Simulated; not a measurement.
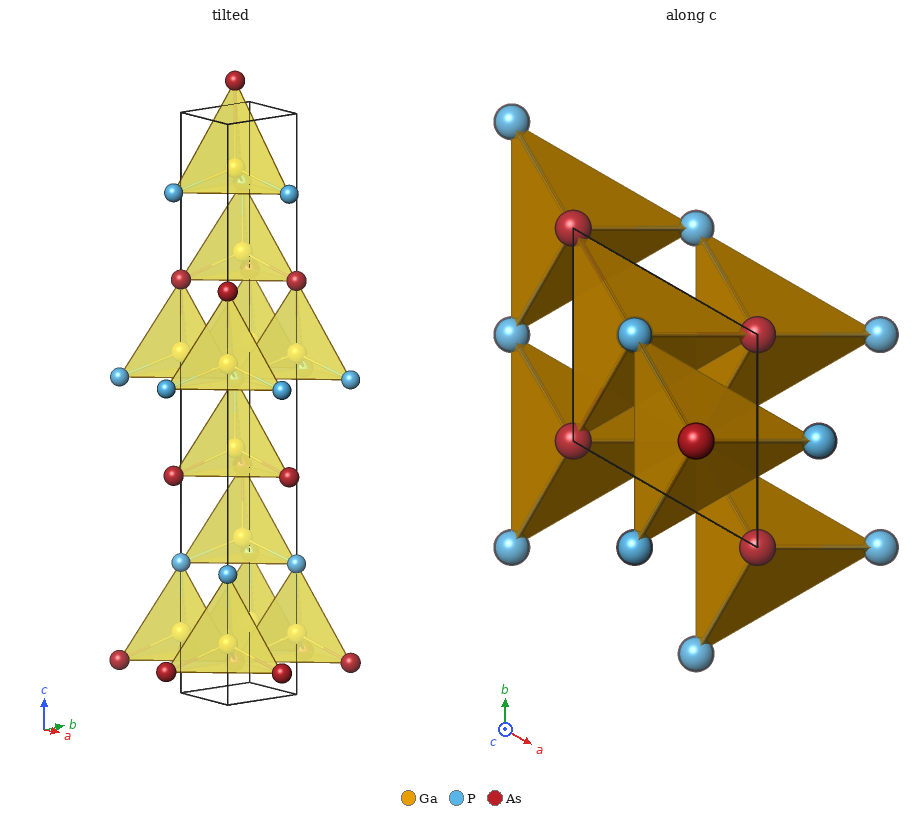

Crystal structure, polyhedral style, seen slightly off an axis and along the c axis. Atoms at the boundary of the conventional unit cell (the box) are drawn once for each face, edge or corner they touch. A few atoms beyond the faces are included.

Ga₂AsP, space group P3m1 (No. 156), a = 3.93 Å, b = 3.93 Å, c = 19.75 Å, α = 90.00°, β = 90.00°, γ = 120.00°.

The numbers come from DFT r2SCAN, scalar-relativistic, plane waves, PAW, using a 500 eV plane-wave basis, k-points about 0.23 Å⁻¹ apart, Gaussian smearing of 0.05 eV, no spin polarisation.

Question: Classify it as metallic or gapped, with the value.

Answer: A semiconductor at this level, with a gap of 0.86 eV on the k-mesh (the true edges may lie between mesh points, so the gap can be somewhat smaller).

Question: What is the computed pressure?

Answer: The computed pressure is -0.9 GPa (stretched: it would shrink). The stress isn't hydrostatic: its largest component is 2.4 GPa in size.

Source of the structure: a structure listed in the Materials Project. The crystal was then opened or pressed together across a cut. It was run through an electronic-structure code as a DFT input.

At this level of theory the run's own cell isn't at rest (forces up to 1.3 eV/Å), so its distances can differ from those at equilibrium, the more so the softer the solid.

The r2SCAN single point behind this (12 atoms in its input) took 16 s of wall time on 2 threads of AMD EPYC 9R45 (Zen 5), with a peak memory of 1.2 GiB. Launch command: `dft run input.yaml --threads 2 --pin off --max-ram 5120MiB --backend cpu --events-out ev --progress --plain --runs-dir out`. The host was shared, so the time is rough. The program was a development build.
